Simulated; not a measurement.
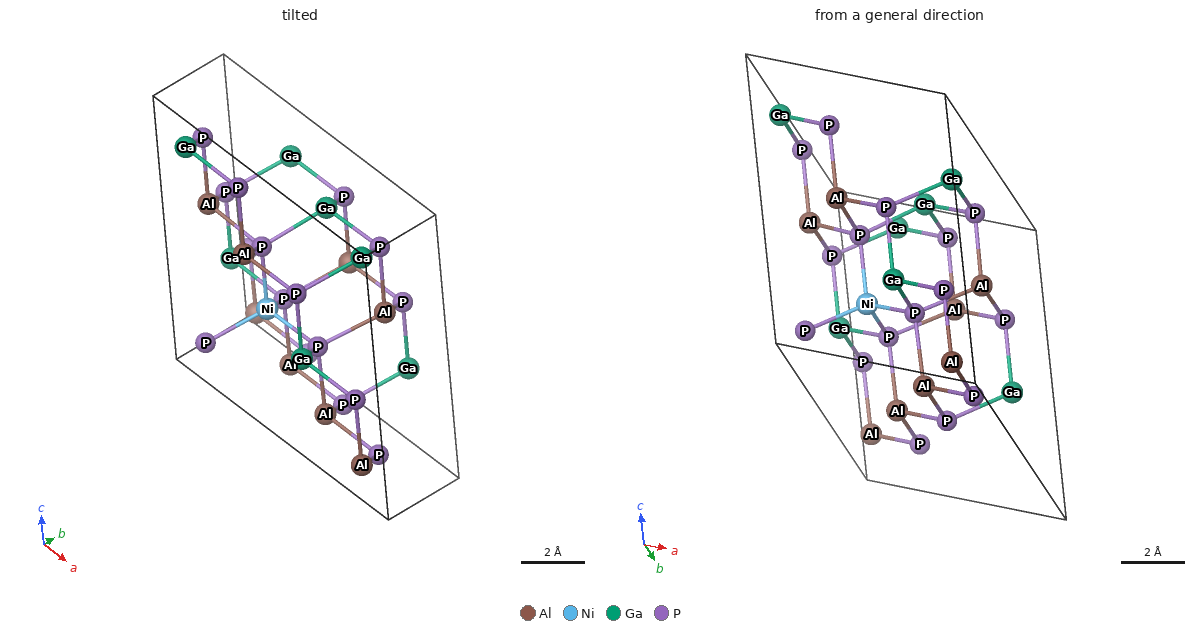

An orthographic ball-and-stick view of the structure, slightly off an axis and from a general direction. Atoms at the boundary of the supercell (the box) are drawn once for each face, edge or corner they touch. The host is AlGaP2, in a cell of 32 sites, and the cell carries a charge of +1.

### Where does the cell differ from the host, and how?

Nickel on a gallium site (a substitutional impurity). It is bonded to four P in a tetrahedral arrangement at about 2.3 Å.

Level of theory: DFT PBE, scalar-relativistic, plane waves, PAW. Settings were cutoff 420 eV, k-points on a 2×2×2 grid, Gaussian smearing of 0.01 eV, collinear spins.

### Is the defect magnetic?

Yes, 2.0 μB in the cell.

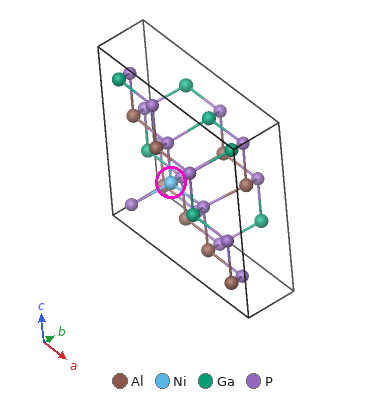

The same cell with a ring at the defect's site.

The atoms were relaxed in the host's cell with DFT PBE, scalar-relativistic, plane waves, PAW.

The PBE relaxation behind this (32 atoms in its input) took 87 s of wall time on 4 threads of Arm Neoverse V2, with a peak memory of 2.2 GiB. The machine was shared, so the time is rough. The program was a development build.
